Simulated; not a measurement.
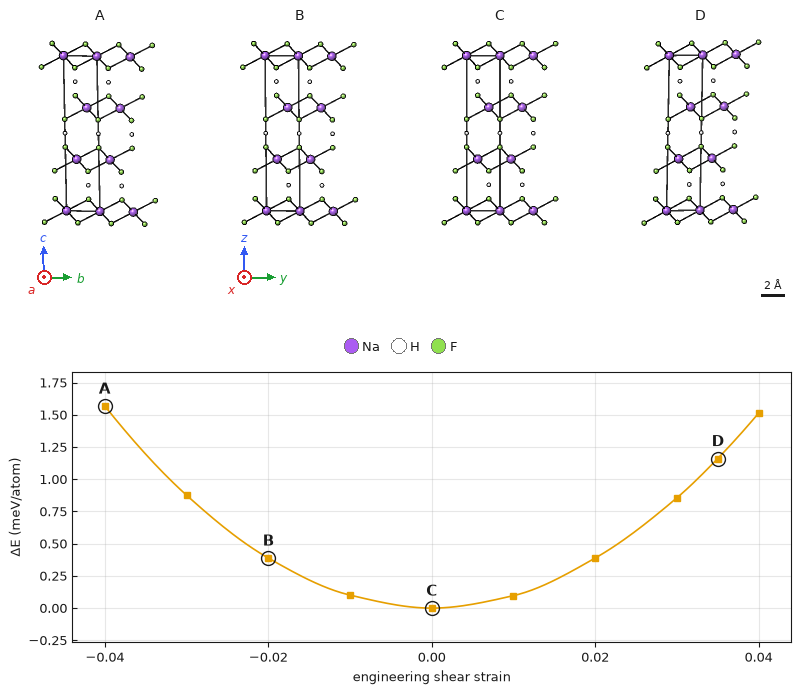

A scan of solid NaHF₂ (R-3m): the cell is strained in shear in the yz plane, with the atoms kept at their fractional coordinates. x, y and z are the Cartesian axes of the input. The lettered frames are marked on the plot. The picture is a ball-and-stick view of the conventional cell (3 times the calculation's cell), repeated 2 × 2 × 1 with one cell outlined, seen along the a axis. Lengths and directions refer to the drawn axes.

These are results of DFT PBEsol, scalar-relativistic, plane waves, PAW, not measurements. Set-up: plane-wave cutoff 420 eV; k-point mesh 12 × 12 × 12; occupations gaussian; smearing width 0.05 eV; no spin polarisation. Energies (free energies at the smearing named) are counted from the cell as listed in its source, which wasn't relaxed.

### What does the scan show?

Of the computed points the lowest is at the strain 0.00, 0.00 meV/atom. At the ends of the scan the energy is 1.57 meV/atom (−0.04) and 1.51 meV/atom (0.04). The unrelaxed reference is under a pressure of −4.0 GPa. The distortion takes the space group from R-3m to C2/m. At the strain −0.04 the cell of the drawing goes b 3.457 → 3.457 Å, c 13.917 → 13.919 Å, α 90.0° → 92.0°.

The computed points:

| engineering shear strain | ΔE (meV/atom) |
| --- | --- |
| −0.040 | 1.57 |
| −0.030 | 0.88 |
| −0.020 | 0.39 |
| −0.010 | 0.10 |
| 0.000 | 0.00 |
| 0.010 | 0.10 |
| 0.020 | 0.39 |
| 0.030 | 0.86 |
| 0.035 | 1.16 |
| 0.040 | 1.51 |

Cost: 10 of the runs behind this (PBEsol single point; inputs of 4 atoms) took 6 to 20 s of wall time each (median 14 s), on one thread of Arm Neoverse V1. Launch command: `dft run input.yaml --threads 1 --pin off --max-ram 2560MiB --backend cpu --events-out ev --progress --plain --runs-dir out`. The hosts were shared, so the times are rough. The program was a development build.
